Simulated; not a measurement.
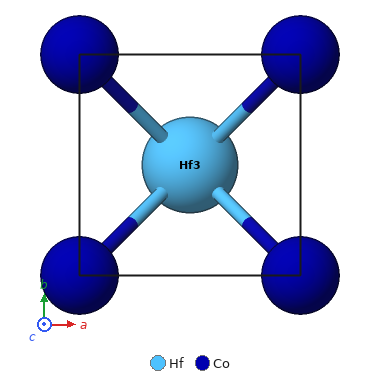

The system is HfCo (Pm-3m, No. 221; 6 atoms in the cell); the picture shows the reference structure. Gamma surface: rigid slide across a plane, one fault a cell; the plane is (1 0 0) of the conventional cell, and the faces at the cut hold Co and Hf. Places are given modulo a cell vector. The map is drawn in real space over the plane of the slide. Nothing is relaxed (rigid halves, spacing across the cut fixed). The grid has 6 × 6 points; 9 points were computed and 26 follow by symmetry. At 1 point there is no value (left out of the scan, as a rule where atoms come close). Energies are in J/m², from the lowest grid point. The runs have no spin polarisation; a magnetic state may lie lower. Computed with DFT LDA, scalar-relativistic, plane waves, PAW. Settings: cutoff 520 eV, k-mesh 14×14×5 in the order of the run's cell vectors, gaussian smearing 0.15 eV, no spin polarisation.

Its coordinates:

```
CELL_PARAMETERS angstrom
0.00000 -3.07674 0.00000
0.00000 0.00000 -3.07674
9.23023 0.00000 0.00000
ATOMIC_POSITIONS crystal
Hf 0.50000 0.50000 0.08332
Hf 0.50000 0.50000 0.41665
Hf 0.50000 0.50000 0.74998
Co 0.00000 0.00000 0.91665
Co 0.00000 0.00000 0.24998
Co 0.00000 0.00000 0.58332
```

The input of one point:

```yaml
crystal:
  lattice:
    - [0.0, -3.0767422011, 0.0]
    - [0.0, 0.0, -3.0767422011]
    - [9.2302266033, 0.0, 0.0]
  atoms:
    - { symbol: Hf, position: [0.5, 0.5, 0.1666666667] }
    - { symbol: Hf, position: [0.5, 0.5, 0.5] }
    - { symbol: Hf, position: [0.5, 0.5, 0.8333333333] }
    - { symbol: Co, position: [0.0, 1.0, 0.0] }
    - { symbol: Co, position: [0.0, 1.0, 0.3333333333] }
    - { symbol: Co, position: [0.0, 1.0, 0.6666666667] }
basis:
  ecutwfc: 520.0
kpoints:
  mp_grid: { grid: [14, 14, 5] }
hamiltonian:
  xc: lda
  pseudopotentials: { kind: paw }
scf:
  occupations: { method: gaussian, width: 0.15 }
output:
  forces: true
  stress: true
  eigenvalues: true
  write_density: true
  write_potential: true
  elf: true
  volumetric_format: npy
```

Range: slide along a1 from 0.000 to 0.833; slide along a2 from 0.000 to 0.833.

**What landscape does the calculation give?**

The lowest grid point is at (0/6, 0/6) of the cell vectors. No other kind of well shows on this grid. The highest grid point, (2/6, 3/6) of the cell vectors, lies 10.6 J/m² above the lowest. On the interpolated surface the easiest way out of the lowest well to its copy in the next cell or period passes a barrier of about 2.5 J/m².

| slide along a2 ↓, slide along a1 → | 0/6 | 1/6 | 2/6 | 3/6 | 4/6 | 5/6 |
| --- | --- | --- | --- | --- | --- | --- |
| 5/6 | 0.5 | 1.4 | 3.4 | 4.5 | 3.4 | 1.4 |
| 4/6 | 1.7 | 3.4 | 7.6 | 10.6 | 7.6 | 3.4 |
| 3/6 | 2.5 | 4.5 | 10.6 | – | 10.6 | 4.5 |
| 2/6 | 1.7 | 3.4 | 7.6 | 10.6 | 7.6 | 3.4 |
| 1/6 | 0.5 | 1.4 | 3.4 | 4.5 | 3.4 | 1.4 |
| 0/6 | 0.0 | 0.5 | 1.7 | 2.5 | 1.7 | 0.5 |

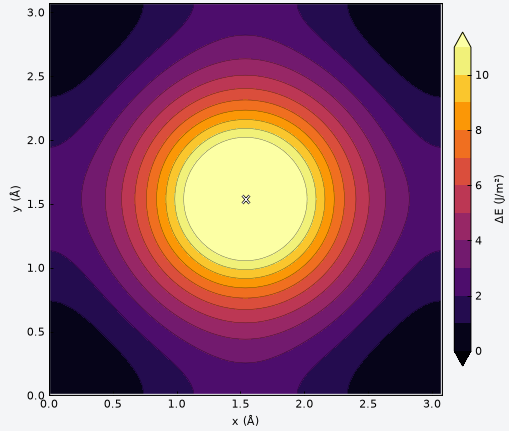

In the figure: filled contours, crosses at grid points without a value, the outline of one cell of the plane, one colour for all values above the top of the scale. Between grid points the surface is interpolated.

The whole map (9 points run) took 27 min on 4 threads of Arm Neoverse N1, on a shared host.
